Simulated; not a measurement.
## Mending a geometry relaxation on TiO$_{2}$

System: TiO$_{2}$ (P4₂/mnm, 6 atoms in the cell).
Method of run 1: DFT, PBE, plane waves, PAW.

The structure derives from a Materials Project entry. Text and figures count atoms from 1; the logs count them from 0 in places.

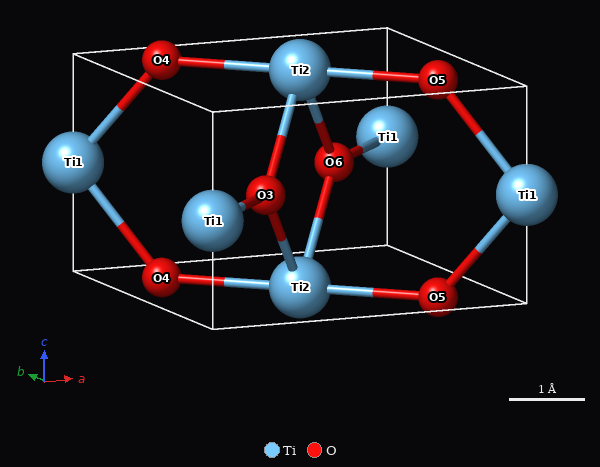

The starting structure (ball-and-stick view of the cell of the calculation, seen slightly off an axis; atoms are numbered from 1 in the order of the input). An atom can appear more than once, as a periodic image. Near neighbours in the periodic cell (some may lie outside the picture): Ti has 6 O at 1.95 to 1.98 Å; O has 3 Ti at 1.95 to 1.98 Å.

### The input, run 1
```yaml
crystal:
  lattice:
    - [4.5998373239, 0.0, 0.0]
    - [0.0, 4.5998373239, 0.0]
    - [0.0, 0.0, 2.95921356]
  atoms:
    - { symbol: Ti, position: [0.0, 0.0, 0.5] }
    - { symbol: Ti, position: [0.5, 0.5, 0.0] }
    - { symbol: O, position: [0.30432132, 0.30432132, 0.5] }
    - { symbol: O, position: [0.19567868, 0.80432132, 0.0] }
    - { symbol: O, position: [0.80432132, 0.19567868, 0.0] }
    - { symbol: O, position: [0.69567868, 0.69567868, 0.5] }
hamiltonian:
  xc: pbe
  pseudopotentials: { kind: paw }
kpoints:
  mp_grid: { grid: [6, 6, 9] }
scf:
  occupations: { method: fermi_dirac, width: 0.3 }
  n_extra_bands: 0
  max_iter: 80
output:
  forces: true
  stress: true
  eigenvalues: true
relax:
  f_tol: 0.01
  max_steps: 40
  cell: { stress_tol: 0.05 }
```

Command:
```bash
dft run input.yaml --threads 2 --pin off --max-ram 5632MiB --backend cpu --events-out ev --progress --plain --runs-dir out
```

Hardware: 2 threads of Intel Xeon (Granite Rapids), 16 GiB of memory available, shared host.

### Output (run 1)
```
Error: inconsistent input (scf.n_extra_bands, scf.occupations.method): n_bands = 24 leaves no empty band above the 24 bands per channel that the deck's 48 electrons occupy, and the occupations search for the Fermi level (a smearing at a finite width, or tetrahedra): a level found among occupied bands alone can fill a metal as an insulator; raise scf.n_extra_bands until at least 25 bands are solved (omitted, it auto-derives to 33) (see scf.n_extra_bands in the input reference)
```

Diagnose this run and give a change of the input that cures it.

This input holds a deliberate fault: too few bands (`scf.n_extra_bands` and `scf.occupations`). Smearing needs empty bands above the Fermi level. The program refused the input: “inconsistent input (scf.n_extra_bands, scf.occupations.method): n_bands = 24 leaves no empty band above the 24 bands per channel that the deck's 48 electrons occupy, and the occupations search for the Fermi level (a smearing at a finite width, or tetrahedra): a level found among occupied bands alone can fill a metal as an insulator …”

A run of the same system that converges differs from this input as follows (lines with − go, lines with + come):
```diff
-  occupations: { method: fermi_dirac, width: 0.3 }
-  n_extra_bands: 0
-  max_iter: 80
+  occupations: { method: fermi_dirac, width: 0.05 }
```

### Output, shortened to warnings, some set-up lines, iterations and results (run 2)
```
Basis set: ecut = 420 eV, 1217 PW (Γ), exchange–correlation on 64×64×40 points (8 copies of the dense FFT grid, shifted against one another)
Symmetry: 16 space group operations
k-points: 50 of 324
Initial density: superposition of atomic densities (neutral atoms: chi_scale 0, normalization atom), corrected by the library's trained network
[...]
SCF iter   1: F=—  HF=-7277.286481 eV  |F-HF|=—  |Δ(HF+E_count)|=         —  Δρ=2.14e-3  dr2=1.75e-3  ethr=1.77e-3  ⟨swp⟩=5.0  Hψ=5997  notcnv=0
SCF iter   2: F=—  HF=-7277.287200 eV  |F-HF|=—  |Δ(HF+E_count)|=   7.19e-4  Δρ=1.29e-3  dr2=5.44e-4  ethr=3.65e-6  ⟨swp⟩=2.7  Hψ=2954  notcnv=0
SCF iter   3: F=—  HF=-7277.287444 eV  |F-HF|=—  |Δ(HF+E_count)|=   2.44e-4  Δρ=6.36e-4  dr2=1.46e-4  ethr=1.13e-6  ⟨swp⟩=2.2  Hψ=2186  notcnv=0
SCF iter   4: F=—  HF=-7277.287586 eV  |F-HF|=—  |Δ(HF+E_count)|=   1.41e-4  Δρ=2.16e-4  dr2=2.16e-5  ethr=3.04e-7  ⟨swp⟩=2.6  Hψ=2222  notcnv=0
SCF iter   5: F=—  HF=-7277.287613 eV  |F-HF|=—  |Δ(HF+E_count)|=   2.72e-5  Δρ=4.32e-5  dr2=1.26e-6  ethr=4.50e-8  ⟨swp⟩=2.1  Hψ=2129  notcnv=0
[... 48 lines ...]
SCF iter   4: F=—  HF=-7277.305251 eV  |F-HF|=—  |Δ(HF+E_count)|=   1.64e-9  Δρ=1.84e-6  dr2=1.76e-9  ethr=7.01e-12  ⟨swp⟩=2.0  Hψ=2300  notcnv=0
SCF iter   5: F=—  HF=-7277.305251 eV  |F-HF|=—  |Δ(HF+E_count)|=  1.28e-10  Δρ=9.05e-7  dr2=2.95e-10  ethr=3.66e-12  ⟨swp⟩=2.1  Hψ=1977  notcnv=0
SCF iter   6: F=-7277.305251 eV  HF=-7277.305251 eV  |F-HF|=2.18e-11  |Δ(HF+E_count)|=  2.23e-10  Δρ=2.77e-7  dr2=4.25e-11  ethr=1.00e-12  ⟨swp⟩=2.5  Hψ=5199  notcnv=0
SCF 8 converged in 6 iterations: F = -7277.305251 eV  dr2 = 4.25e-11
relax step   8: F+E_penalty+E_count = -7277.30525108 eV  Δ(F+E_penalty+E_count) = -2.659e-4 eV  max|allowed force component| = 3.065e-5 eV/Å  Δτ_max = 0.0000 Å  P = +0.009 …
basis re-selected at this cell: Δ(F+E_penalty+E_count) = -2.659e-4 eV, ΔP = +0.004 GPa vs the last step (what re-selecting the basis moved, of the pressure what is left beyond the Pulay correction that the steps carried, after the strain that the cell walked since its last selection, with what the …
SCF converged after 6 iterations
Free energy (F): -7277.305251 eV
Harris-Foulkes:  -7277.305251 eV  (|F-HF|=2.18e-11)
Internal energy: -7277.305251 eV  (E = F + TS)
E sigma→0 (E₀):  -7277.305251 eV
Fermi energy:    9.667991 eV
--- Per-component energies (eV) ---
  E_band       = -406.870761
  E_kinetic    = 1244.036933
  E_local      = -3130.433128  (includes V_loc(G=0)·N_el)
  E_nonlocal   = 196.261821
  E_hartree    = 1190.702677
  E_xc         = -492.100068
  E_vxc        = -623.172346  (∫ρ·V_xc dr)
  E_paw        = -2721.453489  (= ΣΔE_a)
  E_vpaw       = -474.979899  (= ΣTr[D̂ρ^β])
  E_aug_tail   = 0.010243  (compensation charges beyond the density's cutoff)
  E_ewald      = -3564.330240
  E_smearing   = -0.000000  (= −TS)
  E_closure    = 0.000000  (closes the sum)
  Σ components = -7277.305251   (vs F -7277.305251, Δ=0.00e0)
--- Forces (eV/Å), atoms counted from 1 ---
  atom   1  Ti    -0.00000000     0.00000000     0.00000000
  atom   2  Ti     0.00000000     0.00000000     0.00000000
  atom   3  O      0.00003065     0.00003065     0.00000000
  atom   4  O     -0.00003065     0.00003065     0.00000000
  atom   5  O      0.00003065    -0.00003065     0.00000000
  atom   6  O     -0.00003065    -0.00003065     0.00000000
  max |Σ_I F_I| component: 3.25e-18 eV/Å
--- Stress (GPa, compression-positive) ---
        0.012802       0.000000       0.000000
        0.000000       0.012802       0.000000
        0.000000       0.000000       0.002815
  P = ⅓ Tr σ = 0.0095 GPa (0.095 kbar)
--- Relaxed structure (6 steps of the walk, 6 accepted, 2 SCFs on fresh bases) ---
  F+E_penalty+E_count = -7277.30525108 eV   max|allowed force component| = 3.065e-5 eV/Å   (the final SCF, on the basis selected at the relaxed cell)
  cell:  # Å, volume = 63.9020 Å³
    - [4.643319015439308, 1.394363131853187e-35, 0.0]
    - [1.394363131853187e-35, 4.643319015439308, 0.0]
    - [0.0, 0.0, 2.963860195324115]
  atoms:
    - { symbol: Ti, position: [3.4373567082312775e-20, -2.848095558248772e-20, 0.5] }
[...]
```

### The two runs side by side

```csv
quantity,run 1,run 2
outcome,refused,converged
free energy per atom (eV),–,−1212.8842
gap on the mesh (eV),–,1.86
pressure (GPa),–,0.01
volume per atom (Å³),–,10.65
largest force (eV/Å),–,0.000
SCF iterations,–,42
irreducible k-points,–,50
```
